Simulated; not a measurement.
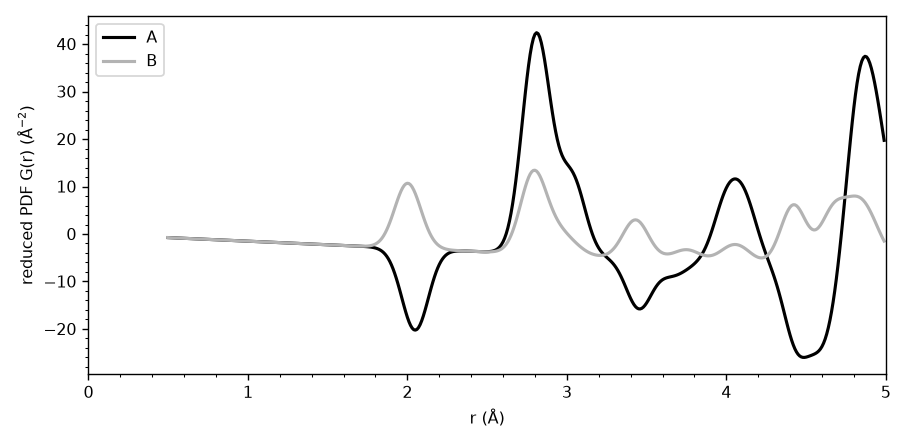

Two calculated pair distribution functions of the same structure of LiVO₂, one with X-ray weights (atomic numbers) and one with neutron weights (tabulated coherent scattering lengths, natural isotope mix where the element has one), both with peak width σ = 0.08 Å. Basis of the simulation: the geometry relaxed with DFT, PAW plane waves, r2scan.

Tell the X-ray curve from the neutron curve.

Answer. Curve A is the neutron PDF and B the X-ray PDF. The weight that changes most is that of O–O (first at 2.79 Å): 0.15 for X-rays, 1.55 for neutrons. The scattering length of V and Li is negative, so pairs with the other elements point downwards in the neutron curve.

Give the weight with which each partial g(r) enters the total (Faber–Ziman weights, summing to 1).

Answer.
| pair | X-ray | neutron |
| --- | --- | --- |
| V–V | 0.30 | 0.00 |
| V–O | 0.42 | -0.10 |
| V–Li | 0.08 | 0.02 |
| O–O | 0.15 | 1.55 |
| O–Li | 0.05 | -0.51 |
| Li–Li | 0.01 | 0.04 |

Scattering lengths used: V -0.38 fm, O 5.80 fm, Li -1.90 fm.

Cost: the run behind this (4 atoms in its input) took 29 s (wall time) on 2 threads of Arm Neoverse V1. The command was `dft run input.yaml --threads 2 --pin off --max-ram 3584MiB --backend cpu --events-out ev --progress --plain --runs-dir out`. The host was shared with other jobs. The program was a development build.
